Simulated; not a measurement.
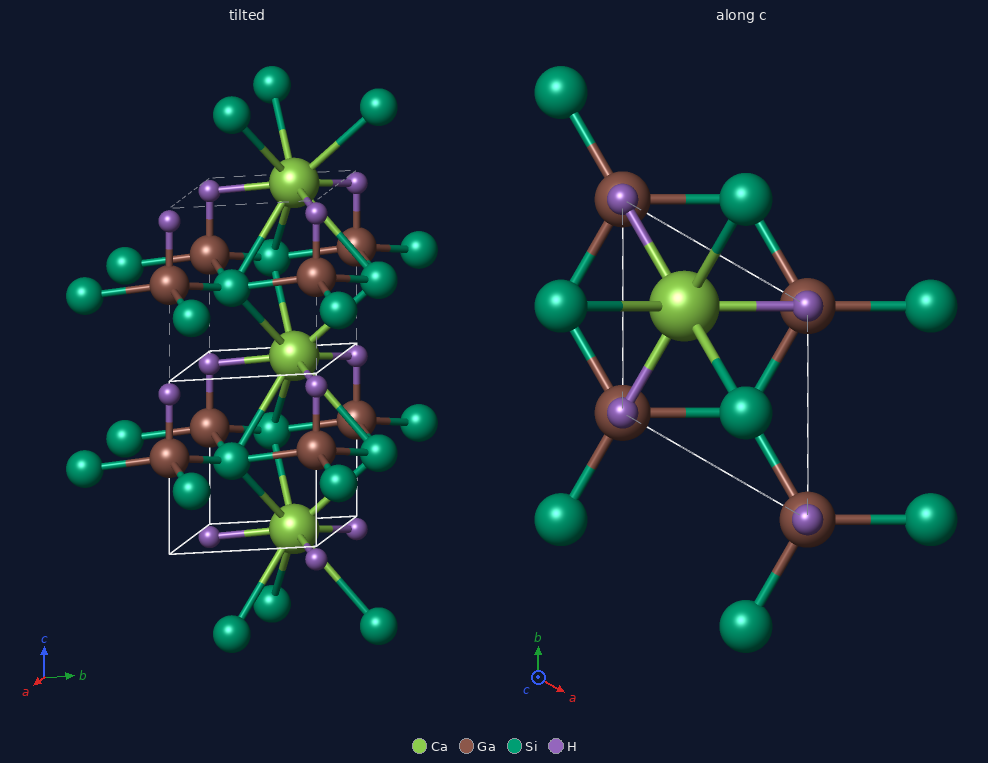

The figure gives a ball-and-stick picture of the atoms, viewed slightly off an axis and along the c axis. A block of 1×1×2 cells is shown, with one conventional unit cell in solid outline. A few atoms beyond the faces are included.

CaGaSiH, space group P3m1 (No. 156), a = 4.09 Å, b = 4.09 Å, c = 4.76 Å, α = 90.00°, β = 90.00°, γ = 120.00°.

The calculation used an electronic-structure code, DFT PBE, scalar-relativistic, plane waves, PAW, with plane waves up to 420 eV, k-grid 9×9×8, Gaussian smearing of 0.03 eV, no spin polarisation.

Question: Is the electronic structure metallic or gapped?

Answer: A semiconductor at this level, with a gap of 0.33 eV on the k-mesh (the true edges may lie between mesh points, so the gap can be somewhat smaller).

Question: State the hydrostatic pressure.

Answer: The computed pressure is 0.5 GPa (compressed: it would expand).

It goes back to a structure as deposited in the Crystallography Open Database. The cell was then strained or its atoms displaced on purpose. The program was used for an electronic-structure calculation on it.

Timing: the PBE single point behind this (4 atoms in its input) needed 9.4 s of wall time on one thread (processor not recorded). The program was a development build.
